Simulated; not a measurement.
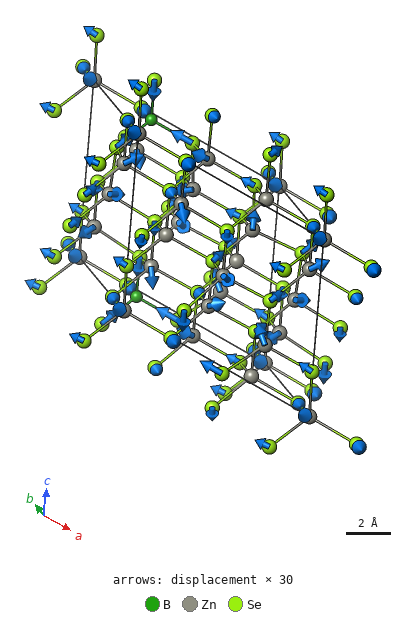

A relaxation of a defect cell of composition Zn₁₅BSe₁₆ (cell charge +1). The starting structure is drawn; blue arrows show the displacements, 30 times their true length.

The picture is a ball-and-stick view of the cell of the calculation, seen slightly off an axis.

All numbers below come from an electronic-structure code, DFT PBEsol, scalar-relativistic, plane waves, PAW.

Input file:
```yaml
crystal:
  lattice:
    - [5.6332473133, -5.6332473133, 5.6332473133]
    - [-5.6332473133, 5.6332473133, 5.6332473133]
    - [-5.6332473133, -5.6332473133, -5.6332473133]
  atoms:
    - { symbol: B, position: [0.25, 0.75, 0.0] }
    - { symbol: Zn, position: [0.495308559, 0.75, 0.7521910224] }
    - { symbol: Zn, position: [0.75, 0.75, 0.5] }
    - { symbol: Zn, position: [0.0021910224, -0.004691441, 1.0] }
    - { symbol: Zn, position: [0.25, -0.004691441, 0.7521910224] }
    - { symbol: Zn, position: [0.0021910224, 0.75, 0.245308559] }
    - { symbol: Zn, position: [0.75, 0.25, 0.0] }
    - { symbol: Zn, position: [0.4978089776, -0.0021910224, 0.4931175366] }
    - { symbol: Zn, position: [0.7431175366, -0.0021910224, 0.2478089776] }
    - { symbol: Zn, position: [0.004691441, 0.2568824634, 0.754691441] }
    - { symbol: Zn, position: [0.495308559, 0.5021910224, 0.0] }
    - { symbol: Zn, position: [0.25, 0.25, 0.5] }
    - { symbol: Zn, position: [0.7568824634, 0.504691441, 0.754691441] }
    - { symbol: Zn, position: [0.4978089776, 0.2431175366, 0.2478089776] }
    - { symbol: Zn, position: [0.004691441, 0.504691441, 0.5068824634] }
    - { symbol: Zn, position: [0.25, 0.5021910224, 0.245308559] }
    - { symbol: Se, position: [0.25, -0.0280802282, 0.0] }
    - { symbol: Se, position: [0.4991312913, -0.0008687087, 0.7467138868] }
    - { symbol: Se, position: [0.7524174045, 0.0032861132, 0.5024174045] }
    - { symbol: Se, position: [0.0008687087, 0.2475825955, 0.0] }
    - { symbol: Se, position: [0.25, 0.2475825955, 0.7508687087] }
    - { symbol: Se, position: [-0.0032861132, -0.0008687087, 0.2491312913] }
    - { symbol: Se, position: [0.7475825955, 0.5008687087, 0.0] }
    - { symbol: Se, position: [0.5032861132, 0.2524174045, 0.5024174045] }
    - { symbol: Se, position: [0.7524174045, 0.2524174045, 0.2532861132] }
    - { symbol: Se, position: [0.0280802282, 0.5280802282, 0.7780802282] }
    - { symbol: Se, position: [0.4719197718, 0.75, 0.0] }
    - { symbol: Se, position: [0.25, 0.5008687087, 0.4975825955] }
    - { symbol: Se, position: [0.7475825955, 0.75, 0.7508687087] }
    - { symbol: Se, position: [0.4991312913, 0.4967138868, 0.2491312913] }
    - { symbol: Se, position: [0.0008687087, 0.75, 0.4975825955] }
    - { symbol: Se, position: [0.25, 0.75, 0.2219197718] }
  host:
    lattice:
      - [0.0, 2.8166236567, 2.8166236567]
      - [2.8166236567, 0.0, 2.8166236567]
      - [2.8166236567, 2.8166236567, 0.0]
    atoms:
      - { symbol: Zn, position: [0.0, 0.0, 0.0] }
      - { symbol: Se, position: [0.75, 0.75, 0.75] }
total_charge: 1
basis:
  ecutwfc: 420
  xc_grid: 2
kpoints:
  mp_grid: { grid: [2, 2, 2], shift: [0.5, 0.5, 0.5] }
hamiltonian:
  xc: pbesol
scf:
  occupations: { method: gaussian, width: 0.02 }
output:
  forces: true
  stress: false
  eigenvalues: true
  charged_corrections:
    defect_position: [0.25, 0.75, 0.0]
    epsilon: [[10.3105, 0.0, 0.0], [0.0, 10.3105, 0.0], [0.0, 0.0, 10.3105]]
  write_density: true
  write_potential: true
  elf: true
  volumetric_format: npy
relax:
  adjacent_minimum: "off"
  f_tol: 0.03
  max_steps: 40
```

Run as
```bash
dft run input.yaml --threads 8 --pin off --max-ram 16384MiB --backend cpu --events-out ev --progress --plain --runs-dir out
```

Describe the change and its energy.

The energy falls by 62.7 meV per cell of the calculation in 2 geometry steps. Largest force component: 0.24 eV/Å at the start, 0.014 eV/Å at the end. The largest moves, 0.040 Å, are those of Se17, Se26, Se27 and Se32. Se32 goes along −c. By element the largest moves are Se 0.040 Å, Zn 0.037 Å. B stays in place. The lattice vectors keep their values. Among the contacts that change: B1–Se17 2.165 → 2.126 Å, Zn10–Se26 2.503 → 2.531 Å, Zn10–Se20 2.437 → 2.427 Å, Zn12–Se21 2.456 → 2.462 Å. Cost: 38 s on 8 threads of Arm Neoverse V1 (shared host), peak memory 2.2 GiB.

Limits of the set-up: the cell is charged, on a uniform background, and energies carry no finite-size correction.
